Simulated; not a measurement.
**Al$_{17}$FeN$_{18}$ (cell with a defect): density, localisation and related maps**

The calculation's input:

```
crystal:
  lattice:
    - [0.0, -5.4216800216, -5.0180433219]
    - [-4.6953126299, 2.7108400108, -5.0180433219]
    - [4.6953126299, 2.7108400108, -5.0180433219]
  atoms:
    - { symbol: Fe, position: [0.3885673822, 0.0558786232, 0.0548724835], spin: 1.0 }
    - { symbol: Al, position: [0.0544432001, 0.3897084953, 0.0554064905] }
    - { symbol: Al, position: [0.3891179874, 0.7217504454, 0.3887183825] }
    - { symbol: Al, position: [0.3891121476, 0.3897147217, 0.7207557139] }
    - { symbol: Al, position: [0.0544502112, 0.056417481, 0.3887152565] }
    - { symbol: Al, position: [0.7224051722, 0.7217406703, 0.0554035474] }
    - { symbol: Al, position: [0.7225787545, 0.3898717943, 0.3888739164] }
    - { symbol: Al, position: [0.0560199862, 0.7233223346, 0.7223304804] }
    - { symbol: Al, position: [0.7224141997, 0.0564102295, 0.7207467751] }
    - { symbol: Al, position: [0.1096653893, 0.1123322133, 0.7759713273] }
    - { symbol: Al, position: [0.7780177729, 0.4453207265, 0.7774526339] }
    - { symbol: Al, position: [0.1096671925, 0.7769682975, 0.1113311062] }
    - { symbol: Al, position: [0.1111570945, 0.4453290132, 0.4443255182] }
    - { symbol: Al, position: [0.7787854901, 0.1121958705, 0.1111963419] }
    - { symbol: Al, position: [0.4450324274, 0.7769654681, 0.7759710221] }
    - { symbol: Al, position: [0.4448910129, 0.4460876286, 0.1111993835] }
    - { symbol: Al, position: [0.7780312936, 0.7784515643, 0.4443238908] }
    - { symbol: Al, position: [0.4449135576, 0.1122041525, 0.4450968235] }
    - { symbol: "N", position: [0.2574134904, 0.9247132633, 0.9237142938] }
    - { symbol: "N", position: [0.9285716246, 0.2626373223, 0.9278684339] }
    - { symbol: "N", position: [0.2615660356, 0.5958822474, 0.2616419019] }
    - { symbol: "N", position: [0.2615667435, 0.2626391872, 0.5948809085] }
    - { symbol: "N", position: [0.9285798104, 0.9288677297, 0.2616411201] }
    - { symbol: "N", position: [0.5953342182, 0.5958686406, 0.9278700312] }
    - { symbol: "N", position: [0.5953703294, 0.2626723319, 0.2616617662] }
    - { symbol: "N", position: [0.9285192228, 0.5958177077, 0.594819406] }
    - { symbol: "N", position: [0.5953457597, 0.9288594351, 0.5948781887] }
    - { symbol: "N", position: [0.3151974766, 0.3261373529, 0.981504716] }
    - { symbol: "N", position: [0.9830575983, 0.6503559453, 0.9838639945] }
    - { symbol: "N", position: [0.3152102976, 0.9825128523, 0.3251497136] }
    - { symbol: "N", position: [0.317552891, 0.6503620515, 0.6493696814] }
    - { symbol: "N", position: [0.9840042944, 0.3180615112, 0.3170501919] }
    - { symbol: "N", position: [0.6588353933, 0.9825020278, 0.9815016247] }
    - { symbol: "N", position: [0.6507612552, 0.6512962032, 0.317048007] }
    - { symbol: "N", position: [0.9830607335, 0.9848571687, 0.6493653986] }
    - { symbol: "N", position: [0.6507535907, 0.3180495433, 0.6503018045] }
  host:
    lattice:
      - [3.1302084199, 0.0, 0.0]
      - [-1.56510421, 2.7108400108, 0.0]
      - [0.0, 0.0, 5.0180433219]
    atoms:
      - { symbol: Al, position: [0.6666666667, 0.3333333333, 0.4992342259] }
      - { symbol: Al, position: [0.3333333333, 0.6666666667, 0.9992342259] }
      - { symbol: "N", position: [0.6666666667, 0.3333333333, 0.8807657741] }
      - { symbol: "N", position: [0.3333333333, 0.6666666667, 0.3807657741] }
basis:
  ecutwfc: 420
  xc_grid: 2
kpoints:
  mp_grid: { grid: [2, 2, 2], shift: [0.5, 0.5, 0.5] }
hamiltonian:
  xc: pbe
scf:
  occupations: { method: gaussian, width: 0.01 }
output:
  forces: true
  stress: false
  eigenvalues: true
  populations: true
  charged_corrections:
    defect_position: [0.38914415, 0.05581081, 0.05581081]
    epsilon: [[8.2944, 0.0, 0.0], [0.0, 8.2944, 0.0], [0.0, 0.0, 9.8365]]
  write_density: true
  write_potential: true
  elf: true
  volumetric_format: npy
magnetization:
  spin_polarized: true
relax:
  adjacent_minimum: "off"
  f_tol: 0.025
  max_steps: 45
```

Command:

```sh
dft run input.yaml --threads 4 --pin off --max-ram 10240MiB --backend cpu --events-out ev --progress --plain --runs-dir out
```

Spin-polarised.

These are results of DFT PBE, scalar-relativistic, plane waves, PAW, not measurements.

The density is the valence pseudo-density of a PAW calculation; it isn't the true density close to the nuclei.

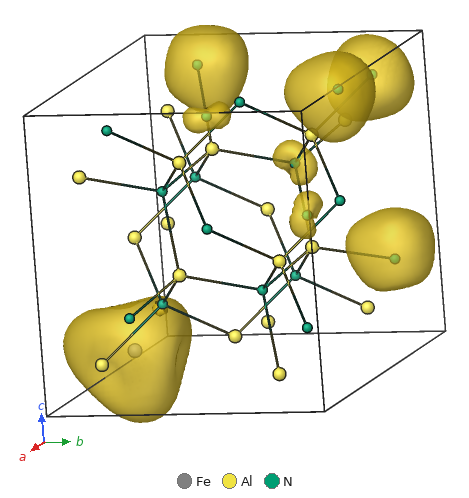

Figure 1. Isosurfaces of the spin density at +0.015 (yellow) and −0.015 e/Å³ (cyan), seen slightly off an axis. Sticks mark near contacts.

Q: Which atoms carry the moments, and with what signs?

A: The spin density sits on Fe: +3.4 μB in one cell of 36 atoms, with smaller moments on other sites: N (up to +0.14 μB): a single local moment. The cell of the calculation (36 atoms) carries 5.0 μB of net spin moment. Only one sign reaches the isovalue.

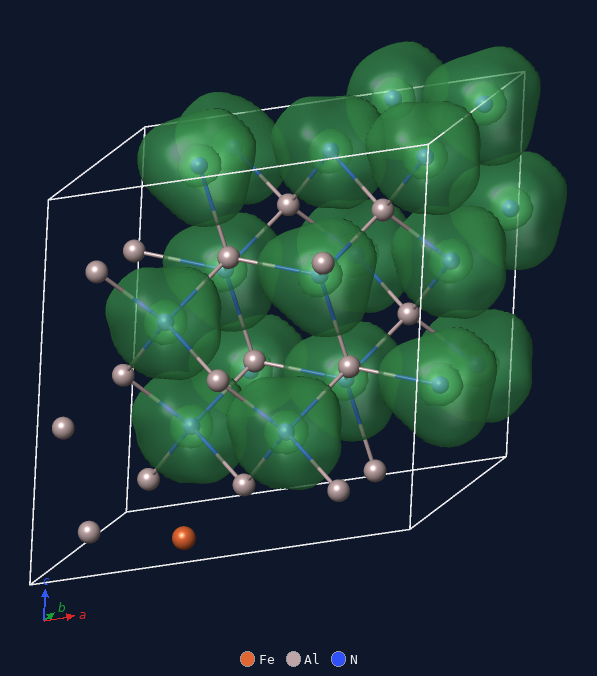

Figure 2. Isosurface of the ELF at 0.65 (green), seen slightly off an axis. Core shells and regions of very low density are left out. Sticks mark near contacts.

Q: Identify the bonds, lone pairs and shells in this picture.

A: The surface consists of 18 regions on N in which the atom's valence shell and bonds are merged, counted in one cell of 36 atoms. Any copies at cell faces, edges or corners count once. Along the contacts the grid gives the following. Al–N (1.89 Å): the ELF peaks at about 0.90 between the atoms (a polar covalent bond). Fe–N (1.96 Å): the ELF peaks at about 0.85 in the valence shell of N, 0.6 Å from its nucleus, and is about 0.30 at the midpoint: no shared electron pair shows on this line.

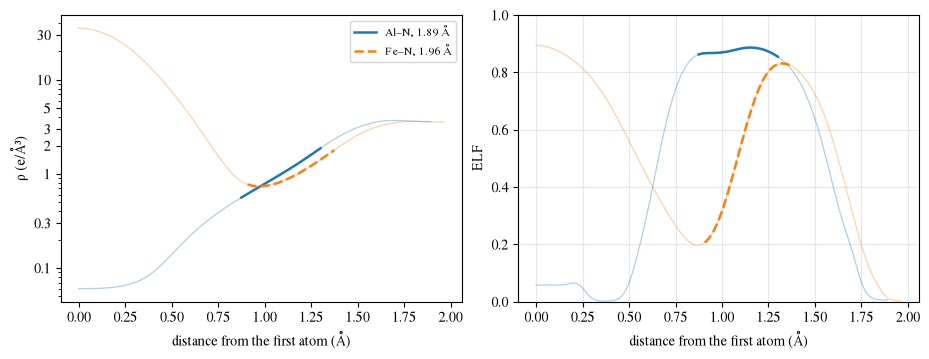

Figure 3. Valence charge density (pseudo) and ELF along straight lines between neighbouring atoms. Thin, pale parts lie inside the atomic spheres.

Q: What can be read from the curves?

A: Al–N (1.89 Å): the density is about 0.68 e/Å³ at the midpoint; the ELF peaks at about 0.90 between the atoms; a shared but strongly polarised pair.
Fe–N (1.96 Å): ρ is about 0.74 e/Å³ halfway; the ELF peaks at about 0.85 in the valence shell of N, 0.6 Å from its nucleus, and is about 0.30 at the midpoint (no shared electron pair shows on this line).

Q: Metal or insulator at this level of theory?

A: It is gapped, with a Kohn–Sham gap of 1.3 eV on the k-point mesh (the band edges may lie off the mesh, which would make the gap smaller).

Time and hardware: the PBE relaxation behind this (36 atoms in its input) took 39 s of wall time on 4 threads of Arm Neoverse V2, with a peak memory of 1.2 GiB. The machine was shared, and the program was a development build.
